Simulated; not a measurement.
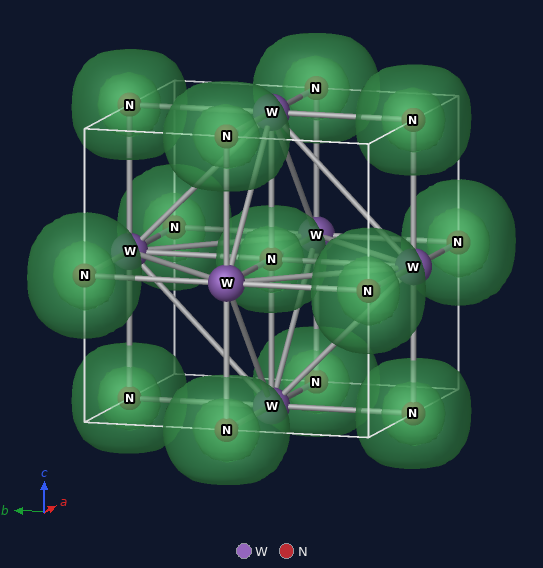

*W3N4. Isosurface of the ELF at 0.7 (green), seen at an oblique angle. Core shells and regions of very low density are left out. Sticks mark near contacts.*

Space group Pm-3m.

Level of theory: DFT LDA, scalar-relativistic, plane waves, PAW.

Input

```
crystal:
  lattice:
    - [4.1808777892, 0.0, 0.0]
    - [0.0, 4.1808777892, 0.0]
    - [0.0, 0.0, 4.1808777892]
  atoms:
    - { symbol: W, position: [0.5, 0.5, 0.0] }
    - { symbol: W, position: [0.0, 0.5, 0.5] }
    - { symbol: W, position: [0.5, 0.0, 0.5] }
    - { symbol: "N", position: [0.5, 0.5, 0.5] }
    - { symbol: "N", position: [0.5, 0.0, 0.0] }
    - { symbol: "N", position: [0.0, 0.5, 0.0] }
    - { symbol: "N", position: [0.0, 0.0, 0.5] }
basis:
  ecutwfc: 420
kpoints:
  mp_grid: { grid: [8, 8, 8] }
hamiltonian:
  xc: lda
scf:
  occupations: { method: fermi_dirac, width: 0.15 }
output:
  forces: true
  stress: true
  eigenvalues: true
  write_density: true
  write_potential: true
  elf: true
  volumetric_format: npy
relax:
  adjacent_minimum: "off"
  f_tol: 0.001
  max_steps: 60
  cell: { stress_tol: 0.01 }
```

Command:

```sh
dft run input.yaml --threads 2 --pin off --max-ram 7168MiB --backend cpu --events-out ev --progress --plain --runs-dir out
```

Below, planes, directions and counts refer to the conventional cell (a = 4.16 Å, b = 4.16 Å, c = 4.16 Å, α = 90.00°, β = 90.00°, γ = 90.00°).

The fields are those of the relaxed geometry.

> Where are the electrons localised?

The surface consists of four regions wrapped around N (the valence shell of each), counted in one cell of 7 atoms. Any copies at cell faces, edges or corners count once. Profiles from the grid: W–N (2.08 Å): the ELF peaks at about 0.80 in the valence shell of N, 0.6 Å from its nucleus, and is about 0.20 at the midpoint. W–W (2.94 Å): the ELF is about 0.25 at the midpoint (no shared electron pair shows on this line).

Cost: a run of the LDA cell relaxation behind this (7 atoms in its input) took 23 s of wall time on 2 threads of Arm Neoverse V1, with a peak memory of 0.39 GiB. The host was shared, so the time is rough. The program was a development build.
